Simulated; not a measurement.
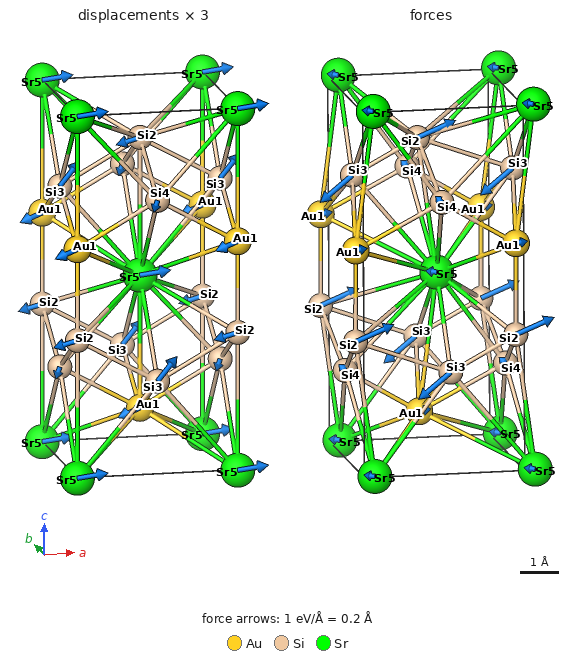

Left: a crystal of SrSi3Au (built on the SrSi3Au-type type), with blue arrows for the displacements applied to it (without the part that the change of the cell carries along). Right: the displaced structure with the computed forces. Besides, the cell is strained by +1.2 % along [1 0 −1], −0.2 % roughly along [3 2 1], −0.4 % roughly along [1 −2 0] (volume +0.6 %). A ball-and-stick model of the conventional cell (2 times the calculation's cell), seen slightly off an axis. Lengths and directions refer to the drawn axes.

Theory: DFT PBE, scalar-relativistic, plane waves, PAW. Set-up: plane-wave cutoff 420 eV; k-point mesh 10 × 10 × 10; occupations gaussian; smearing width 0.05 eV; no spin polarisation.

### How do the forces relate to the distortion?

Atoms are displaced by up to 0.31 Å (root mean square over those that move 0.25 Å) relative to the cell: Au1 0.24 Å in a general direction near [−3 −1 0], Si3 0.31 Å along [2 1 1], Sr5 0.30 Å roughly along [2 −1 0]. No relaxation follows. Near-neighbour distances before and after: Si–Si 2.539 → 2.035 to 2.817 Å, Si–Sr 3.355 → 2.985 to 3.848 Å, Au–Sr 3.408 → 2.990 to 3.746 Å, Si–Sr 3.292 → 3.045 to 3.632 Å. The space group (tolerance 0.01 Å) goes from I4mm (No. 107) to P1 (No. 1). The energy rises by 312 meV per atom. The pressure goes from 0.0 to 7.2 GPa. The principal stresses (compression positive) are 17.7 GPa roughly along [3 0 1], 2.5 GPa roughly along [0 3 1], 1.3 GPa along [1 1 −1]. The largest forces, 5.8 eV/Å, act on Si2 and Si3; on Si3 it points along [−3 0 −1]. The forces mostly point back along the displacements (cosine −0.83). Both are metals.

Wall-clock times with 5 atoms in the input: PBE single point, 28 s; PBE cell relaxation, 33 s. They ran on 4 threads of Arm Neoverse V2. Launch command: `dft run input.yaml --threads 4 --pin off --max-ram 7168MiB --backend cpu --events-out ev --progress --plain --runs-dir out`. This isn't a like-for-like benchmark. The hosts were shared, and the program was a development build.
